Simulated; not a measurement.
## Geometry relaxation of Si54C (part 5 of 5)

The same run, continued: Si54C (defect cell, 55 atoms in the cell); DFT PBE, scalar-relativistic, plane waves, PAW, no spin polarisation; cutoff 420 eV, 2×2×2 k-mesh, Gaussian smearing of 0.01 eV. The structure derives from an entry of the Crystallography Open Database.

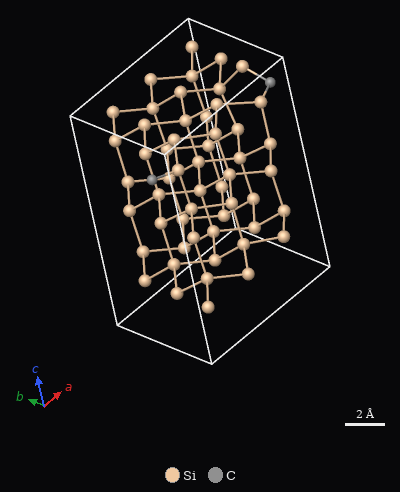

The geometry at step 16 of the log (ball-and-stick view of the cell of the calculation, seen slightly off an axis).

### Trajectory as extended XYZ, continued
```
55
Lattice="-8.2045 8.2045 0.0000 0.0000 8.2045 -8.2045 -8.2045 0.0000 -8.2045" Properties=species:S:1:pos:R:3:forces:R:3 step=13 energy=-34580.39800
Si   -9.6234    9.5277  -14.9266   -0.0532  -0.0569   0.0690
Si   -9.6174    6.7904  -12.2078    0.0241   0.0183   0.0001
Si   -6.8540    9.5600  -12.2587    0.0209   0.0207  -0.0305
Si   -9.4464    3.9242   -9.4813   -0.0699   0.0079   0.0149
Si   -6.8541    6.8009   -9.5633    0.0059   0.0195   0.0152
Si   -4.1074    9.5534   -9.5618   -0.0047   0.0069   0.0048
Si   -6.8025    4.0945   -6.7760    0.0034  -0.0259   0.0987
Si   -4.0842    6.8116   -6.8524    0.0033   0.0049   0.0045
Si   -4.0852    4.1265   -4.0107   -0.0296  -0.0220   0.0068
Si  -12.3228   12.2926  -15.0393    0.0187   0.0032  -0.0572
Si  -12.3036    9.5167  -12.3606    0.0103   0.0097   0.0452
Si   -9.6023   12.2918  -12.2777    0.0127  -0.0133  -0.0176
Si  -12.4620    6.9502   -9.4705    0.0040  -0.0799  -0.0077
Si   -9.6058    9.5573   -9.5611    0.0168   0.0128   0.0024
Si   -6.8554   12.3102   -9.5604   -0.0019  -0.0104   0.0041
Si   -9.6094    6.7953   -6.8620   -0.0239  -0.0140   0.0111
Si   -6.8596    9.5523   -6.8695   -0.0024   0.0011  -0.0289
Si   -6.8387    6.7550   -4.2082    0.0144  -0.0050   0.0451
Si  -15.0855   15.0001  -14.9303   -0.0245  -0.0575   0.0882
Si  -15.0944   12.3097  -12.3636    0.0125  -0.0069   0.0438
Si  -12.3295   15.0134  -12.2822   -0.0007   0.0102  -0.0194
Si  -15.1037    9.5602  -10.2255    0.0389   0.0707  -1.1834
Si  -12.3146   12.3016   -9.5647    0.0199   0.0079   0.0284
Si   -9.5360   15.0866   -9.5712   -0.0683  -0.0722  -0.0243
Si  -12.3146    9.6144   -6.7792   -0.0050   0.0221   0.1173
Si   -9.5942   12.3348   -6.8551    0.0002   0.0023  -0.0062
Si   -9.6791    9.5714   -4.2287    0.0266   0.0680   0.0687
Si   -2.7225    8.2127   -8.1940    0.0255   0.0000   0.0120
Si   -2.7459    5.4613   -5.4360    0.0014  -0.0064  -0.0041
Si   -8.2489    8.1623  -13.5648   -0.0821  -0.0711   0.0326
Si   -2.7071    2.7026   -2.7019    0.0524   0.0195  -0.0024
Si   -8.2188    5.3935  -10.8889   -0.0135  -0.0374   0.0134
Si   -5.4835    8.1808  -10.9143   -0.0001  -0.0004   0.0125
Si   -8.0457    2.5035   -7.9490   -0.7117   0.8336   0.0693
Si   -5.4814    5.4492   -8.1928   -0.0091  -0.0332  -0.0179
Si   -5.4522    2.7554   -5.3652    0.0409   0.0380  -0.0071
Si   -5.4814   10.9314   -8.2107    0.0019  -0.0067   0.0082
Si   -5.4859    8.1769   -5.5222   -0.0043  -0.0031  -0.0164
Si  -10.9730   10.9395  -13.6538    0.0522   0.0223   0.0015
Si   -5.5017    5.5081   -2.6952    0.0422   0.0408  -0.0023
Si  -11.0102    8.1885  -10.8868   -0.0345  -0.0046   0.0181
Si   -8.2287   10.9334  -10.9116   -0.0070  -0.0155   0.0131
Si  -10.9646    5.4289   -8.2341    0.0181   0.0067  -0.0073
Si   -8.2354    8.1726   -8.2126   -0.0022  -0.0014   0.0003
Si   -8.2558    5.4106   -5.4986    0.0019   0.0050  -0.0442
Si   -8.1940   13.7011   -8.1983   -0.0379  -0.0006   0.0129
Si   -8.2368   10.9261   -5.5239   -0.0133  -0.0105  -0.0093
Si  -13.6793   13.6433  -13.6602    0.0172   0.0502   0.0135
Si   -8.3412    8.0948   -3.0190    0.0280  -0.0076   0.0107
Si  -13.5846   11.0279  -11.1093   -0.0355  -0.0130  -0.0586
Si  -10.9305   13.6887  -10.9038   -0.0202  -0.0074   0.0033
Si  -13.8749    8.3498   -7.9513    0.8172  -0.7231   0.0699
Si  -10.9570   10.9337   -8.1935   -0.0305   0.0018  -0.0207
Si  -11.0100    8.1487   -5.5139    0.0095  -0.0256  -0.0293
C     1.1845    1.1592   -0.3162   -0.0545   0.0271   0.6358
55
Lattice="-8.2045 8.2045 0.0000 0.0000 8.2045 -8.2045 -8.2045 0.0000 -8.2045" Properties=species:S:1:pos:R:3:forces:R:3 step=16 energy=-34580.52700
Si   -9.6161    9.5190  -14.9510   -0.0025  -0.0027  -0.0026
Si   -9.6227    6.7890  -12.2208   -0.0023  -0.0016   0.0000
Si   -6.8597    9.5509  -12.2634    0.0028   0.0011  -0.0014
Si   -9.4805    3.9668   -9.4923    0.0121  -0.0159  -0.0064
Si   -6.8582    6.8007   -9.5580    0.0025  -0.0006   0.0000
Si   -4.1095    9.5494   -9.5578    0.0023  -0.0002   0.0001
Si   -6.8269    4.1028   -6.7491    0.0047  -0.0030  -0.0011
Si   -4.1015    6.7943   -6.8517    0.0019   0.0008  -0.0115
Si   -4.0987    4.1086   -4.0170    0.0041   0.0042  -0.0018
Si  -12.3179   12.2969  -15.0473   -0.0057  -0.0023  -0.0004
Si  -12.2842    9.5237  -12.3837    0.0018   0.0003  -0.0060
Si   -9.5978   12.2886  -12.2785    0.0011  -0.0001   0.0034
Si  -12.4449    6.9313   -9.4916   -0.0032  -0.0014  -0.0047
Si   -9.6109    9.5526   -9.5584    0.0007   0.0045   0.0020
Si   -6.8615   12.3021   -9.5582   -0.0019   0.0009   0.0023
Si   -9.6057    6.8043   -6.8434   -0.0021   0.0024  -0.0002
Si   -6.8600    9.5510   -6.8693   -0.0004   0.0012   0.0015
Si   -6.8328    6.7684   -4.1812   -0.0007   0.0032  -0.0040
Si  -15.0963   14.9985  -14.9499    0.0026  -0.0002  -0.0026
Si  -15.0933   12.3321  -12.3838    0.0009   0.0017  -0.0011
Si  -12.3263   15.0171  -12.2778    0.0005   0.0010  -0.0009
Si  -15.0645    9.5518  -10.2595    0.0002  -0.0036  -0.0196
Si  -12.3456   12.2702   -9.5631   -0.0046  -0.0048   0.0055
Si   -9.5746   15.0413   -9.5636   -0.0036  -0.0039  -0.0013
Si  -12.3067    9.5844   -6.7480   -0.0057  -0.0011  -0.0008
Si   -9.6165   12.3099   -6.8527   -0.0015   0.0028  -0.0049
Si   -9.6435    9.5800   -4.1816    0.0027  -0.0024   0.0010
Si   -2.7350    8.1956   -8.1907   -0.0059  -0.0053   0.0066
Si   -2.7579    5.4486   -5.4361    0.0042   0.0004  -0.0029
Si   -8.2558    8.1550  -13.5768    0.0001   0.0015   0.0010
Si   -2.7125    2.7070   -2.6943   -0.0029  -0.0035   0.0002
Si   -8.2202    5.4028  -10.8981    0.0012   0.0065  -0.0022
Si   -5.4872    8.1787  -10.9111   -0.0035   0.0013  -0.0014
Si   -8.0963    2.5819   -7.9751   -0.0001   0.0010   0.0137
Si   -5.5026    5.4284   -8.1905    0.0034   0.0031   0.0026
Si   -5.4640    2.7424   -5.3737   -0.0040  -0.0030   0.0015
Si   -5.4813   10.9301   -8.2086    0.0001  -0.0008  -0.0005
Si   -5.4860    8.1766   -5.5208    0.0008   0.0005   0.0032
Si  -10.9490   10.9426  -13.6763    0.0001  -0.0028   0.0064
Si   -5.5002    5.4952   -2.6945   -0.0028  -0.0010   0.0022
Si  -11.0093    8.1914  -10.8984    0.0054   0.0005  -0.0005
Si   -8.2318   10.9232  -10.9109   -0.0017   0.0001  -0.0031
Si  -10.9617    5.4477   -8.2242   -0.0071   0.0124   0.0142
Si   -8.2389    8.1725   -8.2088    0.0007  -0.0007  -0.0020
Si   -8.2517    5.4335   -5.4737   -0.0006   0.0032   0.0067
Si   -8.2151   13.6767   -8.1908   -0.0050  -0.0074   0.0036
Si   -8.2345   10.9254   -5.5209   -0.0011   0.0021  -0.0040
Si  -13.6726   13.6652  -13.6753    0.0020   0.0075  -0.0018
Si   -8.3389    8.0740   -2.9646    0.0006  -0.0054   0.0008
Si  -13.5851   11.0320  -11.1649    0.0038  -0.0020   0.0007
Si  -10.9603   13.6544  -10.9054    0.0051   0.0051  -0.0025
Si  -13.8275    8.3138   -7.9728   -0.0059   0.0054   0.0071
Si  -10.9828   10.9085   -8.1906    0.0045   0.0029  -0.0002
Si  -10.9762    8.1588   -5.4727   -0.0036  -0.0045  -0.0014
C     1.3391    1.3396   -0.2975    0.0058   0.0030   0.0076
55
Lattice="-8.2045 8.2045 0.0000 0.0000 8.2045 -8.2045 -8.2045 0.0000 -8.2045" Properties=species:S:1:pos:R:3:forces:R:3 step=18 energy=-34580.52717
Si   -9.6165    9.5179  -14.9516    0.0003   0.0012   0.0013
Si   -9.6227    6.7887  -12.2206    0.0016   0.0009   0.0005
Si   -6.8600    9.5511  -12.2636    0.0003   0.0005   0.0009
Si   -9.4790    3.9655   -9.4915    0.0003   0.0002  -0.0004
Si   -6.8579    6.8004   -9.5579   -0.0013   0.0004  -0.0003
Si   -4.1091    9.5492   -9.5580   -0.0009   0.0005  -0.0001
Si   -6.8266    4.1033   -6.7470   -0.0012  -0.0013   0.0001
Si   -4.1021    6.7934   -6.8527    0.0002   0.0011  -0.0017
Si   -4.0972    4.1095   -4.0163   -0.0008  -0.0015   0.0005
Si  -12.3185   12.2968  -15.0473    0.0000   0.0016  -0.0001
Si  -12.2823    9.5231  -12.3852    0.0003   0.0013   0.0007
Si   -9.5979   12.2891  -12.2778    0.0001  -0.0004  -0.0002
Si  -12.4455    6.9319   -9.4918    0.0004   0.0002   0.0006
Si   -9.6104    9.5532   -9.5578   -0.0002  -0.0009  -0.0004
Si   -6.8619   12.3016   -9.5578    0.0000  -0.0003  -0.0001
Si   -9.6057    6.8052   -6.8427   -0.0023  -0.0006  -0.0010
Si   -6.8600    9.5511   -6.8690    0.0002   0.0006  -0.0009
Si   -6.8320    6.7688   -4.1810   -0.0007   0.0001   0.0011
Si  -15.0975   14.9989  -14.9517   -0.0005  -0.0003   0.0013
Si  -15.0926   12.3335  -12.3854   -0.0011   0.0009  -0.0003
Si  -12.3266   15.0179  -12.2776    0.0001  -0.0004  -0.0019
Si  -15.0634    9.5510  -10.2620   -0.0036  -0.0015   0.0037
Si  -12.3475   12.2682   -9.5631    0.0000  -0.0006  -0.0001
Si   -9.5763   15.0393   -9.5631   -0.0004  -0.0014  -0.0017
Si  -12.3082    9.5841   -6.7473    0.0005  -0.0008   0.0006
Si   -9.6180   12.3089   -6.8530    0.0014   0.0003  -0.0003
Si   -9.6422    9.5790   -4.1811   -0.0005   0.0017   0.0002
Si   -2.7361    8.1945   -8.1904   -0.0004  -0.0003   0.0000
Si   -2.7576    5.4491   -5.4368    0.0000  -0.0008   0.0003
Si   -8.2560    8.1549  -13.5767   -0.0004  -0.0007  -0.0012
Si   -2.7115    2.7063   -2.6941    0.0009  -0.0002   0.0015
Si   -8.2198    5.4028  -10.8982    0.0009  -0.0007  -0.0002
Si   -5.4879    8.1792  -10.9109    0.0007  -0.0004   0.0000
Si   -8.0956    2.5824   -7.9727    0.0015  -0.0018  -0.0028
Si   -5.5032    5.4275   -8.1904    0.0007  -0.0002   0.0000
Si   -5.4636    2.7429   -5.3721   -0.0004  -0.0001  -0.0021
Si   -5.4813   10.9296   -8.2087    0.0002   0.0004   0.0005
Si   -5.4853    8.1765   -5.5210   -0.0004   0.0004   0.0008
Si  -10.9479   10.9428  -13.6767   -0.0013  -0.0001   0.0009
Si   -5.5005    5.4948   -2.6939    0.0013   0.0016   0.0002
Si  -11.0083    8.1916  -10.8980   -0.0014  -0.0009  -0.0018
Si   -8.2320   10.9232  -10.9112   -0.0003   0.0005   0.0007
Si  -10.9621    5.4487   -8.2230   -0.0007   0.0002   0.0005
Si   -8.2385    8.1724   -8.2087    0.0004   0.0005   0.0008
Si   -8.2518    5.4346   -5.4723    0.0002   0.0005   0.0004
Si   -8.2165   13.6748   -8.1904   -0.0010  -0.0003  -0.0001
Si   -8.2347   10.9259   -5.5212    0.0007  -0.0006   0.0001
Si  -13.6725   13.6676  -13.6768    0.0008  -0.0019   0.0014
Si   -8.3393    8.0719   -2.9633    0.0016  -0.0008   0.0004
Si  -13.5847   11.0313  -11.1678    0.0021  -0.0009   0.0001
Si  -10.9620   13.6537  -10.9054    0.0013   0.0007   0.0004
Si  -13.8289    8.3151   -7.9734    0.0010  -0.0001   0.0010
Si  -10.9839   10.9076   -8.1905    0.0003   0.0018   0.0003
Si  -10.9765    8.1593   -5.4724    0.0007  -0.0007   0.0004
C     1.3437    1.3456   -0.2993   -0.0009   0.0037  -0.0048
```

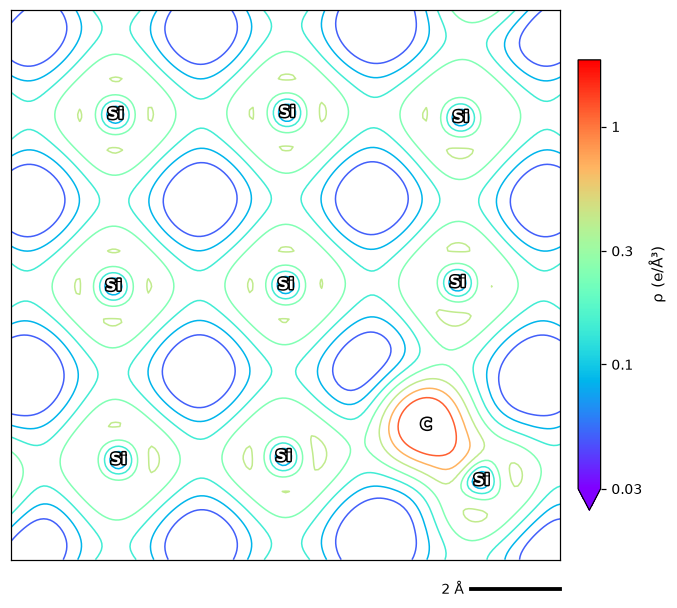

Valence charge density (pseudo) on the (101) plane of the calculation cell. The plane passes through Si and C nuclei. Si–C (1.76 Å): the density is about 1 e/Å³ at the midpoint. Away from the nuclei the density in this plane falls to 0.02 e/Å³ at its lowest. The plotted fields are those of the smooth pseudo-waves, so they aren't physical inside the PAW spheres.

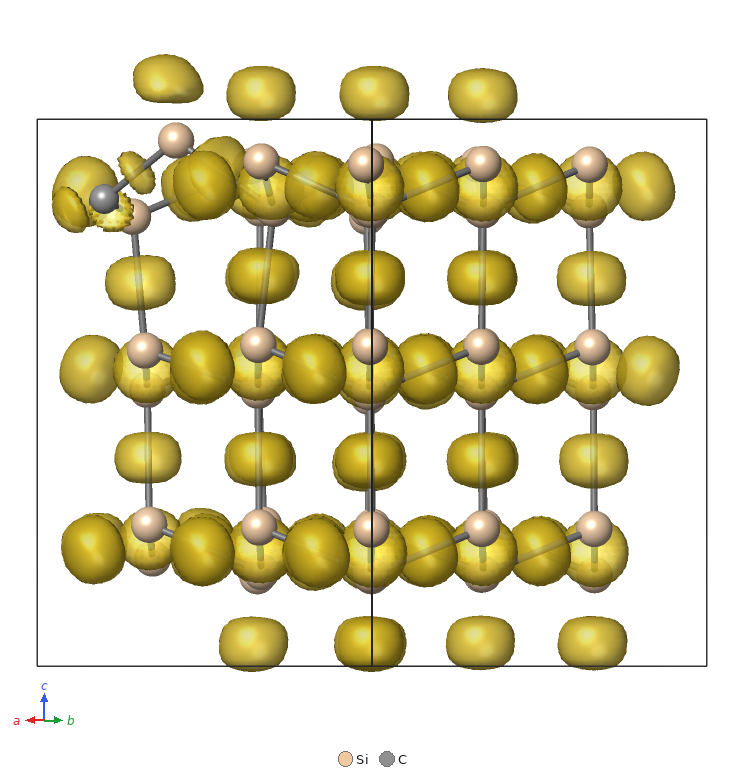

Isosurface of the electron localisation function at 0.85 (yellow), seen along [110]. Only the valence region is drawn (cores and ρ < 0.01 e/Å³ removed). Sticks mark near contacts. The outline is the calculation cell. The ELF exceeds this value in three regions between bonded C–Si atoms (shared pairs) and 106 regions between bonded Si–Si atoms (shared pairs), counted in one cell of 55 atoms. Along the contacts the grid gives the following. Si–C (1.76 Å): the ELF peaks at about 0.90 between the atoms (a shared electron pair).

Time and hardware: a run of the PBE relaxation behind this (55 atoms in its input) took 12 min (wall time) on 4 threads of Intel Xeon at 2.7 GHz, with a peak memory of 4.8 GiB. Launch command: `dft run input.yaml --threads 4 --pin off --max-ram 10240MiB --backend cpu --events-out ev --progress --plain --runs-dir out`. The host was shared with other jobs. The program was a development build.
